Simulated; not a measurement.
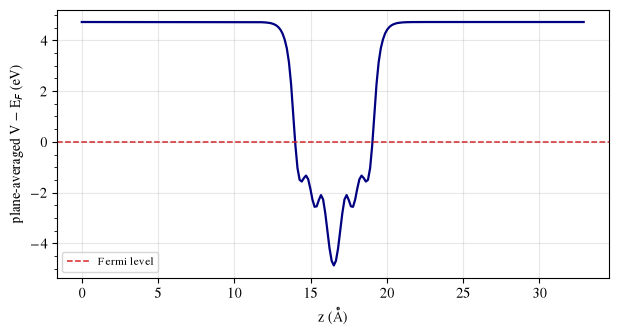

*GeI$_{2}$ (slab). Plane average of the electrostatic potential (local pseudopotential plus Hartree) felt by an electron across the slab.*

Level of theory: DFT PBE+D3(BJ), scalar-relativistic, plane waves, PAW.

Input file:

```
crystal:
  lattice:
    - [4.2078705951, 0.0, 0.0]
    - [-2.1039352975, 3.6441228312, 0.0]
    - [0.0, 0.0, 33.0358561604]
  atoms:
    - { symbol: I, position: [0.6666666667, 0.3333333333, 0.4467559118] }
    - { symbol: Ge, position: [0.0, 0.0, 0.500000198] }
    - { symbol: I, position: [0.3333333333, 0.6666666667, 0.5532440882] }
  periodic: [true, true, false]
basis:
  ecutwfc: 420
kpoints:
  mp_grid: { grid: [9, 9, 1] }
hamiltonian:
  xc: pbe
  dispersion: d3bj
scf:
  occupations: { method: gaussian, width: 0.02 }
output:
  forces: true
  stress: true
  eigenvalues: true
  write_density: true
  write_potential: true
  elf: true
  volumetric_format: npy
relax:
  adjacent_minimum: "off"
  f_tol: 0.005
  max_steps: 80
  cell: { stress_2d_tol: 0.02 }
```

Run with:

```sh
dft run input.yaml --threads 1 --pin off --max-ram 3072MiB --backend cpu --events-out ev --progress --plain --runs-dir out
```

The fields are those of the relaxed geometry.

### How far above the Fermi level of the calculation is the vacuum level?

4.7 eV. The slab has a gap, so where the Fermi level lies in it, or at its edge, is a convention, and this isn't a work function in the metallic sense.

### What are the slab's thickness and the vacuum gap?

The outermost nuclei are 3.5 Å apart, in 3 atomic planes; the rest of the cell's height, 29.5 Å, is vacuum.

Cost: the PBE+D3(BJ) cell relaxation behind this (3 atoms in its input) took 60 s of wall time on one thread (processor not recorded). The program was a development build.
